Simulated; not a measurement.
**Geometry relaxation of TiS$_{2}$ (part 3 of 3)**

TiS$_{2}$ (3 atoms in the cell); DFT PBE, scalar-relativistic, plane waves, PAW, no spin polarisation; cutoff 420 eV, 15×15×8 k-mesh, Gaussian smearing of 0.1 eV. The structure derives from an entry of the Crystallography Open Database.

Geometry of the input (Å; fractional positions):
```
3.3605  0.0000  0.0000
-1.6803  2.9103  0.0000
0.0000  0.0000  5.5201
Ti 0.0000  0.0000  0.0000
S  0.3333  0.6667  0.2587
S  0.6667  0.3333  0.7413
```

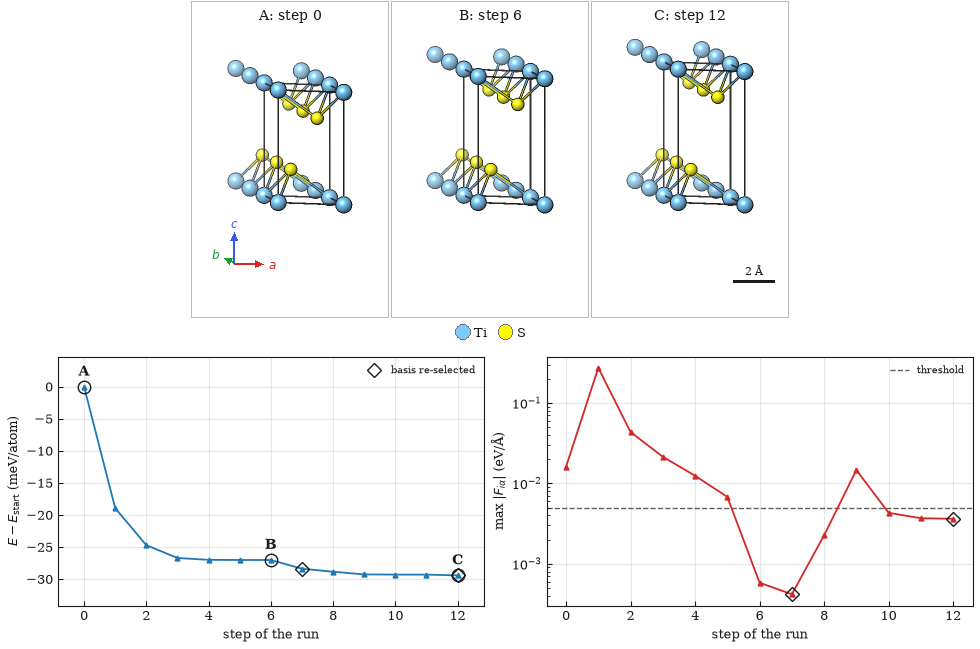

Frames of the relaxation (ball-and-stick view of the cell of the calculation, repeated 1 × 3 × 1, seen slightly off an axis) above the curves, on which the letters mark them (the first geometry is step 0 here and step 1 in the log).

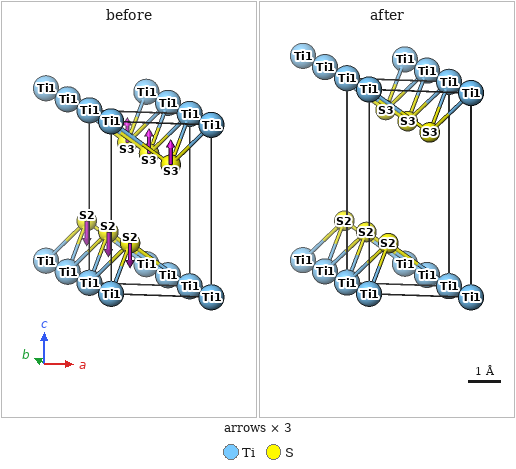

Before (left) and after (right) the relaxation, at one scale (ball-and-stick view of the cell of the calculation, repeated 1 × 3 × 1, seen slightly off an axis). The pink arrows give the displacements (without the part carried along by the change of the cell), magnified 3 times. The largest moves relative to the cell, 0.27 Å, are those of S2 and S3. Ti stays in place. The volume changes by +22.5 %, with a = b 3.361 → 3.416 Å (+1.7 %), c 5.520 → 6.542 Å (+18.5 %). Distances before and after: Ti1–S2 2.409 → 2.429 Å. The space group stays P-3m1 (No. 164). After 10 geometry steps the energy has fallen by 29.3 meV per atom. The largest force component goes from 0.016 to 0.0036 eV/Å. Pressure: 3.77 GPa at the start and 0.01 GPa at the end. The energy change given includes the shifts at the re-selections in mid-walk, which come without any move. A last SCF at the same geometry on a re-selected plane-wave basis shifts the energy by −0.1 meV per atom. (Atoms are counted from 1 in the order of the input.)

```
basis re-selected at this cell: Δ(F+E_penalty+E_count) = -3.505e-4 eV, ΔP = +0.000 GPa vs the last step (what re-selecting the basis moved, of the pressure what is left beyond the Pulay correction that the steps carried, after the strain that the cell walked since its last selection, with what the two solves' SCF thresholds leave and, on support functions, any second-order correction that the steps lacked; it is no measure of the basis error at this ecutwfc). This SCF's stress stands 4.33e-2 GPa from its target on what of the cell is left free (relax.cell.stress_tol is 5.00e-2 GPa) and its largest allowed force component is 3.63e-3 eV/Å (relax.f_tol is 5.00e-3 eV/Å): within both
SCF converged after 8 iterations
Free energy (F): -4307.702161 eV
Harris-Foulkes:  -4307.702161 eV  (|F-HF|=1.82e-12)
Internal energy: -4307.700636 eV  (E = F + TS)
E sigma→0 (E₀):  -4307.701399 eV
Entropy (-TS):   -0.001525 eV (-0.508 meV/atom)
Fermi energy:    6.001998 eV
--- Per-component energies (eV) ---
  E_band       = -257.766751
  E_kinetic    = 484.641862
  E_local      = -2025.385039  (includes V_loc(G=0)·N_el)
  E_nonlocal   = 62.595511
  E_hartree    = 848.069185
  E_xc         = -292.167686
  E_vxc        = -297.381324  (∫ρ·V_xc dr)
  E_paw        = -2246.711353  (= ΣΔE_a)
  E_vpaw       = -178.376250  (= ΣTr[D̂ρ^β])
  E_aug_tail   = 0.000130  (compensation charges beyond the density's cutoff)
  E_ewald      = -1138.743246
  E_smearing   = -0.001525  (= −TS)
  E_closure    = 0.000000  (closes the sum)
  Σ components = -4307.702161   (vs F -4307.702161, Δ=0.00e0)
--- Forces (eV/Å), atoms counted from 1 ---
  atom   1  Ti    -0.00000000     0.00000000     0.00000000
  atom   2  S     -0.00000000     0.00000000     0.00362698
  atom   3  S      0.00000000    -0.00000000    -0.00362698
  max |Σ_I F_I| component: 5.30e-31 eV/Å
--- Stress (GPa, compression-positive) ---
       -0.013376       0.000000       0.000000
       -0.000000      -0.013376      -0.000000
        0.000000      -0.000000       0.043263
  P = ⅓ Tr σ = 0.0055 GPa (0.055 kbar)
--- Band table (eV; the first three rows and the last of 192) ---
  k-point 0: bands = ["-51.6809", "-27.9108", "-27.8612", "-27.8612", "-7.5568", "-6.2403", "1.1839", "3.2317", "3.2317", "5.1703", "6.0244", "6.0244", "6.4522", "6.4522", "6.9419", "9.5887"]
  k-point 1: bands = ["-51.6809", "-27.9108", "-27.8612", "-27.8612", "-7.5475", "-6.2567", "1.2468", "3.2325", "3.2325", "5.0041", "6.0206", "6.0206", "6.4518", "6.4518", "7.0189", "9.5965"]
  k-point 2: bands = ["-51.6809", "-27.9108", "-27.8612", "-27.8612", "-7.5242", "-6.2970", "1.4128", "3.2345", "3.2345", "4.6330", "6.0113", "6.0113", "6.4509", "6.4509", "7.1615", "9.6154"]
  k-point 191: bands = ["-51.6678", "-27.9484", "-27.9484", "-27.8826", "-5.8324", "-5.8324", "1.8206", "1.8206", "2.0374", "3.2988", "3.6700", "3.6700", "7.1224", "7.5484", "7.5484", "9.3489"]
--- Relaxed structure (11 steps of the walk, 11 accepted, 2 SCFs on fresh bases) ---
  F+E_penalty+E_count = -4307.70216126 eV   max|allowed force component| = 3.627e-3 eV/Å   (the final SCF, on the basis selected at the relaxed cell)
  cell:  # Å, volume = 66.1107 Å³
    - [3.4160235419802416, -2.9344080440201904e-11, 2.1712743039781047e-17]
    - [-1.708011770964708, 2.9583631672952593, -2.1712743039996452e-17]
    - [3.566591018653458e-17, -2.0591722847905837e-17, 6.541834087518601]
  atoms:
    - { symbol: Ti, position: [-5.695447041888835e-34, 1.0919457065021203e-34, 3.2734862054216363e-21] }
    - { symbol: S, position: [0.33333333333333326, 0.6666666666666664, 0.2167979846410094] }
    - { symbol: S, position: [0.6666666666666664, 0.3333333333333332, 0.7832020153589907] }
```

### Trajectory as extended XYZ (Å, eV, eV/Å), 13 frames, from step=1 to step=13
```
3
Lattice="3.3605 0.0000 0.0000 -1.6803 2.9103 0.0000 0.0000 0.0000 5.5201" Properties=species:S:1:pos:R:3:forces:R:3 step=1 energy=-4307.61392 pressure_GPa=3.77
Ti    0.0000    0.0000    0.0000    0.0000   0.0000   0.0000
S     0.0000    1.9402    1.4279    0.0000   0.0000  -0.0160
S     1.6803    0.9701    4.0922    0.0000   0.0000   0.0160
3
Lattice="3.4428 0.0000 0.0000 -1.7214 2.9816 0.0000 0.0000 0.0000 5.7893" Properties=species:S:1:pos:R:3:forces:R:3 step=2 energy=-4307.67074 pressure_GPa=1.19
Ti    0.0000    0.0000    0.0000    0.0000   0.0000   0.0000
S     0.0000    1.9877    1.3796    0.0000   0.0000   0.2730
S     1.7214    0.9939    4.4097    0.0000   0.0000  -0.2730
3
Lattice="3.4256 0.0000 0.0000 -1.7128 2.9666 0.0000 0.0000 0.0000 5.9246" Properties=species:S:1:pos:R:3:forces:R:3 step=3 energy=-4307.68804 pressure_GPa=0.31
Ti    0.0000    0.0000    0.0000    0.0000   0.0000   0.0000
S     0.0000    1.9778    1.4075    0.0000   0.0000   0.0435
S     1.7128    0.9889    4.5171    0.0000   0.0000  -0.0435
3
Lattice="3.4133 0.0000 0.0000 -1.7067 2.9560 0.0000 0.0000 0.0000 6.0898" Properties=species:S:1:pos:R:3:forces:R:3 step=4 energy=-4307.69402 pressure_GPa=0.10
Ti    0.0000    0.0000    0.0000    0.0000   0.0000   0.0000
S     0.0000    1.9707    1.4196    0.0000   0.0000  -0.0214
S     1.7067    0.9853    4.6702    0.0000   0.0000   0.0214
3
Lattice="3.4185 0.0000 0.0000 -1.7092 2.9605 0.0000 0.0000 0.0000 6.1678" Properties=species:S:1:pos:R:3:forces:R:3 step=5 energy=-4307.69488 pressure_GPa=-0.12
Ti    0.0000    0.0000    0.0000    0.0000   0.0000   0.0000
S     0.0000    1.9737    1.4173    0.0000   0.0000  -0.0124
S     1.7092    0.9868    4.7505    0.0000   0.0000   0.0124
3
Lattice="3.4151 0.0000 0.0000 -1.7076 2.9576 0.0000 0.0000 0.0000 6.1859" Properties=species:S:1:pos:R:3:forces:R:3 step=6 energy=-4307.69496 pressure_GPa=0.05
Ti    0.0000    0.0000    0.0000    0.0000   0.0000   0.0000
S     0.0000    1.9717    1.4172    0.0000   0.0000   0.0068
S     1.7076    0.9859    4.7687    0.0000   0.0000  -0.0068
3
Lattice="3.4157 0.0000 0.0000 -1.7078 2.9581 0.0000 0.0000 0.0000 6.1882" Properties=species:S:1:pos:R:3:forces:R:3 step=7 energy=-4307.69496 pressure_GPa=0.00
Ti    0.0000    0.0000    0.0000    0.0000   0.0000   0.0000
S     0.0000    1.9721    1.4175    0.0000   0.0000   0.0006
S     1.7078    0.9860    4.7707    0.0000   0.0000  -0.0006
3
Lattice="3.4157 0.0000 0.0000 -1.7078 2.9581 0.0000 0.0000 0.0000 6.1882" Properties=species:S:1:pos:R:3:forces:R:3 step=8 energy=-4307.69905 pressure_GPa=0.14
Ti    0.0000    0.0000    0.0000    0.0000   0.0000   0.0000
S     0.0000    1.9721    1.4175    0.0000   0.0000   0.0004
S     1.7078    0.9860    4.7707    0.0000   0.0000  -0.0004
3
Lattice="3.4156 0.0000 0.0000 -1.7078 2.9580 0.0000 0.0000 0.0000 6.2751" Properties=species:S:1:pos:R:3:forces:R:3 step=9 energy=-4307.70045 pressure_GPa=0.08
Ti    0.0000    0.0000    0.0000    0.0000   0.0000   0.0000
S     0.0000    1.9720    1.4182    0.0000   0.0000  -0.0023
S     1.7078    0.9860    4.8569    0.0000   0.0000   0.0023
3
Lattice="3.4154 0.0000 0.0000 -1.7077 2.9578 0.0000 0.0000 0.0000 6.4407" Properties=species:S:1:pos:R:3:forces:R:3 step=10 energy=-4307.70169 pressure_GPa=0.10
Ti    0.0000    0.0000    0.0000    0.0000   0.0000   0.0000
S     0.0000    1.9719    1.4174    0.0000   0.0000   0.0146
S     1.7077    0.9859    5.0233    0.0000   0.0000  -0.0146
3
Lattice="3.4153 0.0000 0.0000 -1.7076 2.9577 0.0000 0.0000 0.0000 6.4777" Properties=species:S:1:pos:R:3:forces:R:3 step=11 energy=-4307.70180 pressure_GPa=0.00
Ti    0.0000    0.0000    0.0000    0.0000   0.0000   0.0000
S     0.0000    1.9718    1.4191    0.0000   0.0000  -0.0043
S     1.7076    0.9859    5.0586    0.0000   0.0000   0.0043
3
Lattice="3.4160 0.0000 0.0000 -1.7080 2.9584 0.0000 0.0000 0.0000 6.5418" Properties=species:S:1:pos:R:3:forces:R:3 step=12 energy=-4307.70181 pressure_GPa=0.01
Ti    0.0000    0.0000    0.0000    0.0000   0.0000   0.0000
S     0.0000    1.9722    1.4183    0.0000   0.0000   0.0037
S     1.7080    0.9861    5.1236    0.0000   0.0000  -0.0037
3
Lattice="3.4160 0.0000 0.0000 -1.7080 2.9584 0.0000 0.0000 0.0000 6.5418" Properties=species:S:1:pos:R:3:forces:R:3 step=13 energy=-4307.70216 pressure_GPa=0.01
Ti    0.0000    0.0000    0.0000    0.0000   0.0000   0.0000
S     0.0000    1.9722    1.4183    0.0000   0.0000   0.0036
S     1.7080    0.9861    5.1236    0.0000   0.0000  -0.0036
```

### Summary

```json
{"quantity": "outcome", "value": "converged"}
{"quantity": "space group (tolerance 0.01 Å)", "value": "P-3m1 (164)"}
{"quantity": "electrons treated", "value": "24"}
{"quantity": "free energy", "value": "−4307.7022 eV"}
{"quantity": "Fermi energy", "value": "6.002 eV"}
{"quantity": "gap on the k-point mesh", "value": "none (metallic)"}
{"quantity": "pressure", "value": "0.01 GPa"}
{"quantity": "final volume", "value": "66.11 Å³"}
{"quantity": "largest force (length of the vector) at the end", "value": "0.004 eV/Å"}
{"quantity": "final cell", "value": "a = 3.416 Å, b = 3.416 Å, c = 6.542 Å, α = 90.00°, β = 90.00°, γ = 120.00°"}
{"quantity": "hardware", "value": "1 thread of Intel Xeon @ 2.70GHz, 189 GiB of memory available, shared host"}
{"quantity": "wall time", "value": "2.2 min"}
{"quantity": "peak memory", "value": "0.51 GiB"}
```
